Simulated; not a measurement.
```yaml
crystal:
  lattice:
    - [6.72650, 0.00000, 0.00000]
    - [0.00000, 4.64510, 0.00000]
    - [0.00000, 0.00000, 8.70230]
  atoms:
    - { symbol: Br, position: [0.00000, 0.63490, 0.39010] }
    - { symbol: Br, position: [0.50000, 0.13490, 0.39010] }
    - { symbol: Br, position: [0.00000, 0.86510, 0.89010] }
    - { symbol: Br, position: [0.50000, 0.36510, 0.89010] }
    - { symbol: Br, position: [0.00000, 0.36510, 0.60990] }
    - { symbol: Br, position: [0.50000, 0.86510, 0.60990] }
    - { symbol: Br, position: [0.00000, 0.13490, 0.10990] }
    - { symbol: Br, position: [0.50000, 0.63490, 0.10990] }
```

Space group Cmce; not relaxed (largest force 0.7 eV/Å).

Level of theory: Kohn-Sham DFT of a periodic cell, LDA, built-in PAW.

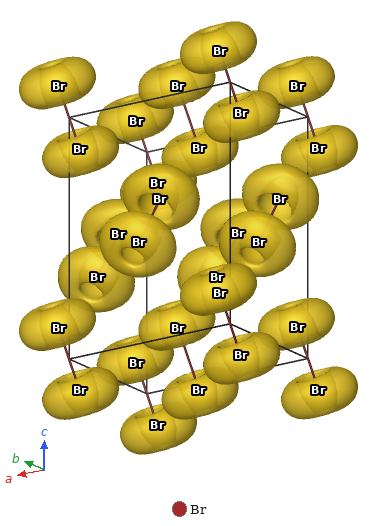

Br. Isosurface of the ELF at 0.8 (yellow), seen at an oblique angle. Core shells and regions of very low density are left out. Sticks mark near contacts.

Core electrons are frozen (PAW), and the valence fields are smoothed inside the atomic spheres.

> Describe the localisation domains.

At this value the surface marks out eight regions wrapped around Br (the valence shell of each), counted in one cell of 8 atoms. Any copies at cell faces, edges or corners count once.

Values along the shortest contacts:
Br–Br (2.29 Å): the ELF peaks at about 0.75 between the atoms.

Timing: the LDA band structure behind this (4 atoms in its input) took 10 s of wall time on 2 threads of Arm Neoverse V2, with a peak memory of 0.49 GiB. Launch command: `dft run input.yaml --threads 2 --pin off --max-ram 5632MiB --backend cpu --events-out ev --progress --plain --runs-dir out`. The host was shared, and the program was a development build.
